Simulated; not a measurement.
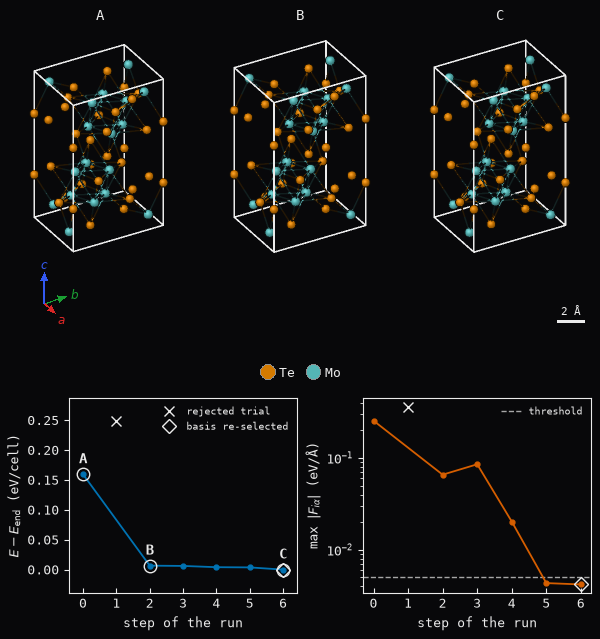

Frames of a relaxation of solid Te4Mo3 (set up in R-3), marked on the history of the run. A ball-and-stick model of the conventional cell (3 times the calculation's cell), seen slightly off an axis. Lengths and directions refer to the drawn axes.

The calculation used an electronic-structure code, DFT PBE, scalar-relativistic, plane waves, PAW. (plane-wave cutoff 420 eV; k-point mesh 6 × 6 × 6; occupations gaussian; smearing width 0.01 eV; no spin polarisation; cell and atoms relaxed; force threshold 0.005 eV/Å; at most 80 steps)

**Describe the path.**

The largest moves relative to the cell, 0.078 Å, are those of Te atoms. By element the largest moves are Te 0.078 Å, Mo 0.057 Å. The drawn cell changes as follows: a = b 10.179 → 10.342 Å (+1.6 %), c 11.674 → 11.983 Å (+2.6 %); the volume changes by +6.0 %. Near-neighbour distances that change, for instance: Mo–Te 2.818 → 2.896 Å, Mo–Te 2.717 → 2.751 Å, Mo–Te 2.781 → 2.806 Å, Mo–Mo 2.785 → 2.762 Å. Among the angles between lasting bonds that change: Mo–Te–Mo 81.6° → 84.3°. The space group stays R-3 (No. 148). The energy falls by 0.159 eV per cell of the calculation in 4 accepted moves (6 points after the start). Largest force component: 0.25 eV/Å at the start, 0.0042 eV/Å at the end. Pressure: 2.79 GPa at the start and 0.00 GPa at the end. The line search rejected the trial step at point 1 of the run, counted from 0. The SCF was repeated once at an unchanged geometry on a basis and grid sized afresh for the cell, which shifted the energy by 3.7 meV per cell of the calculation at most. Cost: 8.2 min on 4 threads of Arm Neoverse N1, with other jobs on the host, peak memory 2 GiB. Energy changes below include the shifts from bases selected anew. From step 0 to 2: Te atoms move most (0.06 Å), volume +6.0 %, energy −0.153 eV per cell of the calculation. From step 2 to 6: Te atoms move most (0.02 Å), energy −6.6 meV per cell of the calculation.
